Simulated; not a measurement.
Single-point calculation of VF3 (part 1 of 3)

- system: VF3 (8 atoms in the cell)
- method: DFT PBE+U+J, scalar-relativistic, plane waves, PAW, U = 4 eV, J = 0.9 eV on V atom 1 d; U = 4 eV, J = 0.9 eV on V atom 2 d, spin-polarised

The structure derives from an entry of the Crystallography Open Database. It belongs to a series of runs on one base structure; here: random orbitals: random, high filling. Figures and captions count atoms from 1; the log counts them from 0 in places.

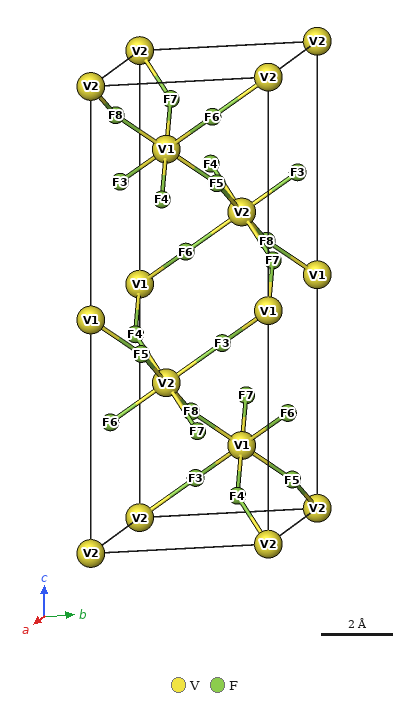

**Figure 1.** The input geometry (ball-and-stick view of the cell 3 times as large as that of the calculation, set on its symmetry axes, seen slightly off an axis; atoms are numbered from 1 in the order of the input).

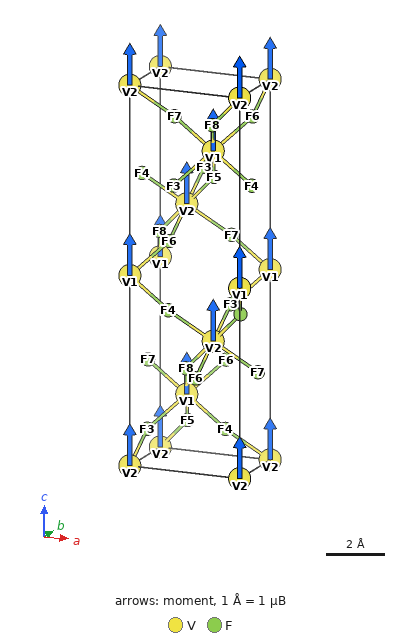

**Figure 2.** Magnetic moments of the sites as blue arrows (ball-and-stick view of the cell 3 times as large as that of the calculation, set on its symmetry axes, seen slightly off an axis; atoms are numbered from 1 in the order of the input); small moments hardly show. The run is collinear, so the axis drawn is arbitrary. Site moments: V1, V2 (1.51 μB). They are counted near the atoms and needn't add up to the moment of the cell.

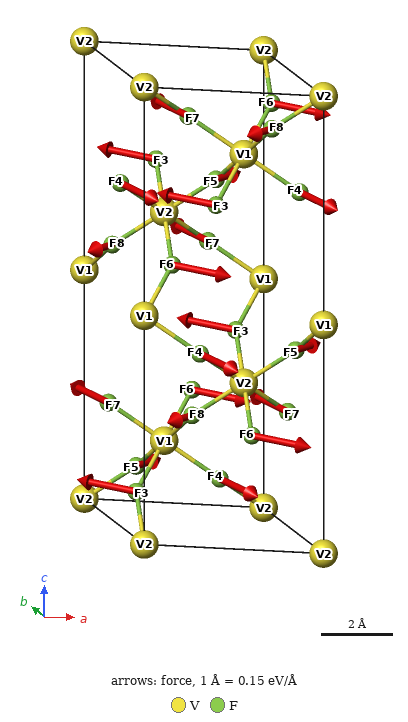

**Figure 3.** Forces on the atoms as red arrows (ball-and-stick view of the cell 3 times as large as that of the calculation, set on its symmetry axes, seen slightly off an axis; atoms are numbered from 1 in the order of the input). The largest act on F3, F4, F6, F7 (0.28 eV/Å); F5, F8 (0.16 eV/Å). The geometry is not a stationary point of this energy.

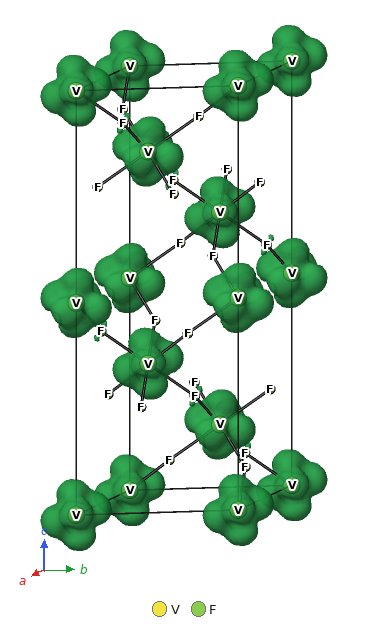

**Figure 4.** Isosurface of the magnetisation density (up minus down) at +0.1 e/Å³ (green), seen slightly off an axis. Sticks mark near contacts. The outline is the cell set on symmetry axes. The cell of the calculation (8 atoms) carries 4.0 μB net. The fields are those of the smooth PAW valence density.

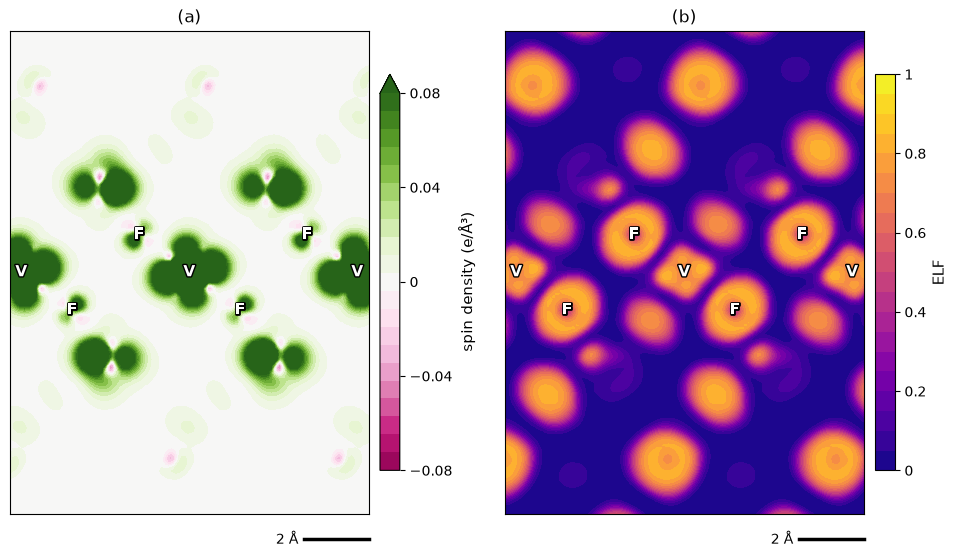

**Figure 5.** (a) magnetisation density (up minus down); (b) electron localisation function on the (011) plane of the conventional cell. The section cuts through V and F sites. V–F (1.94 Å): the ELF is about 0.10 at the midpoint. The strong features right at V lie inside the PAW spheres (semicore, d or f shells) and say nothing about bonding. The cell of the calculation (8 atoms) carries 4.0 μB net.

The input and output of the run follow.

## Input file
```yaml
crystal:
  lattice:
    - [2.58400001, 1.4918731, 4.47932975]
    - [-2.58400001, 1.4918731, 4.47932975]
    - [0.0, -2.9837462, 4.47932975]
  atoms:
    - { symbol: V, position: [0.5, 0.5, 0.5], spin: 2.0 }
    - { symbol: V, position: [0.0, 0.0, 0.0], spin: 2.0 }
    - { symbol: F, position: [0.1501, 0.3499, 0.75] }
    - { symbol: F, position: [0.75, 0.1501, 0.3499] }
    - { symbol: F, position: [0.3499, 0.75, 0.1501] }
    - { symbol: F, position: [0.8499, 0.6501, 0.25] }
    - { symbol: F, position: [0.25, 0.8499, 0.6501] }
    - { symbol: F, position: [0.6501, 0.25, 0.8499] }
basis:
  ecutwfc: 420
  ecutrho_ratio: 4
kpoints:
  mp_grid: { grid: [5, 5, 5] }
hamiltonian:
  xc: pbe
  hubbard:
    sites:
      - { site: 0, l: d, u: 4.0, j: 0.9, starting_ns: [{ spin: up, occupation_matrix: s0up }, { spin: down, occupation_matrix: s0down }] }
      - { site: 1, l: d, u: 4.0, j: 0.9, starting_ns: [{ spin: up, occupation_matrix: s1up }, { spin: down, occupation_matrix: s1down }] }
    occupation_matrices:
      s0up:
        matrix:
          - [0.49059, 0.03399, 0.14057, -0.31403, -0.32569]
          - [0.03399, 0.12509, -0.25822, -0.14433, -0.01136]
          - [0.14057, -0.25822, 0.76374, 0.22427, -0.1291]
          - [-0.31403, -0.14433, 0.22427, 0.37372, 0.20292]
          - [-0.32569, -0.01136, -0.1291, 0.20292, 0.24685]
      s0down:
        matrix:
          - [0.02, 0.0, 0.0, 0.0, 0.0]
          - [0.0, 0.02, 0.0, 0.0, 0.0]
          - [0.0, 0.0, 0.02, 0.0, 0.0]
          - [0.0, 0.0, 0.0, 0.02, 0.0]
          - [0.0, 0.0, 0.0, 0.0, 0.02]
      s1up:
        matrix:
          - [0.49059, 0.03399, 0.14057, -0.31403, -0.32569]
          - [0.03399, 0.12509, -0.25822, -0.14433, -0.01136]
          - [0.14057, -0.25822, 0.76374, 0.22427, -0.1291]
          - [-0.31403, -0.14433, 0.22427, 0.37372, 0.20292]
          - [-0.32569, -0.01136, -0.1291, 0.20292, 0.24685]
      s1down:
        matrix:
          - [0.02, 0.0, 0.0, 0.0, 0.0]
          - [0.0, 0.02, 0.0, 0.0, 0.0]
          - [0.0, 0.0, 0.02, 0.0, 0.0]
          - [0.0, 0.0, 0.0, 0.02, 0.0]
          - [0.0, 0.0, 0.0, 0.0, 0.02]
    ns_hold: { iters: 12 }
scf:
  occupations: { method: gaussian, width: 0.05 }
  lower_state_search: "off"
  max_iter: 150
output:
  forces: true
  stress: true
  eigenvalues: true
  populations: true
  hubbard: { sites: [{ site: 0, l: d }, { site: 1, l: d }] }
  write_density: true
  write_potential: true
  elf: true
  volumetric_format: npy
magnetization:
  spin_polarized: true
```

Run as:
```bash
dft run input.yaml --threads 4 --pin off --max-ram 6144MiB --backend cpu --events-out ev --progress --plain --runs-dir out
```

## What the program printed
```
Warning: crystal.symmetry: narrowed to the stabiliser of the occupation matrices — unitary ops 12 → 2; lowered by the specified shells (site 0, l: d), (site 1, l: d); largest admitted image defect 4.4e-16, smallest excluded 2.7e-1 — at a splitting's scale: the group the occupation matrices' own texture admits
V: projections on atomic orbitals take those of the free atom [Ne] 3s2 3p6 3d3 4s2, of charge +0.00 (hamiltonian.pseudopotentials.projection_atoms); the dataset's partial waves leave at most 5.8e-7 of an orbital's norm unspanned inside its sphere
F: projections on atomic orbitals take those of the free atom [He] 2s2 2p5, of charge +0.00 (hamiltonian.pseudopotentials.projection_atoms); the dataset's partial waves leave at most 1.6e-8 of an orbital's norm unspanned inside its sphere
Engine: dft, x86_64-unknown-linux-gnu
Pseudopotentials: kind: paw
Pseudopotential: V, paw, valence charge 13, recommended cutoff 420 eV (normal), V.paw
Pseudopotential: F, paw, valence charge 7, recommended cutoff 420 eV (normal), F.paw
Functional definition: PBE
  parameter kappa = 0.804
  parameter beta = 0.06672455060314922
  exchange = pbe_x(kappa = kappa, mu = beta*pi^2/3)
  correlation = pbe_c(beta = beta)
Crystal: 8 atoms, lattice volume = 103.607 Å³
Basis set: ecut = 420 eV, 2001 PW (Γ), exchange–correlation on 72×72×72 points (8 copies of the dense FFT grid, shifted against one another)
Bands: 44, of which v1, the nominal top of the filled ones, is band 34 counted from 1 (33 counted from 0)
Symmetry: 2 space group operations
k-points: 63 of 125
Non-local potential: V, projectors of the file, l = 0: 3, l = 1: 2, l = 2: 3, l = 3: 1
Non-local potential: F, projectors of the file, l = 0: 2, l = 1: 2, l = 2: 1
PAW form: soft (Blöchl's): semilocal exchange-correlation on the pseudo side does not see the compensation charge
PAW one-centre angular grid: V, 590 points (default); XC on 64 Gauss nodes
PAW one-centre angular grid: F, 110 points (default); XC on 64 Gauss nodes
Initial density: superposition of atomic densities (chi_scale 0.1, normalization cell, long waves kept (reshape's long-wave potential 0.01 eV rms))
Starting moments: Σ|m| = 4 μB on 2 of 8 sites
Initial wavefunctions: pseudopotential atomic-orbital guess
Functional: x = pbe(κ = 0.804, μ = 0.2195149727645171), c = pbe(β = 0.06672455060314922)
```

Timing: the run behind this (8 atoms in its input) needed 80 s of wall time on 4 threads of Intel Xeon Platinum 8488C (Sapphire Rapids), with a peak memory of 1.7 GiB. The host was shared, and the program was a development build.
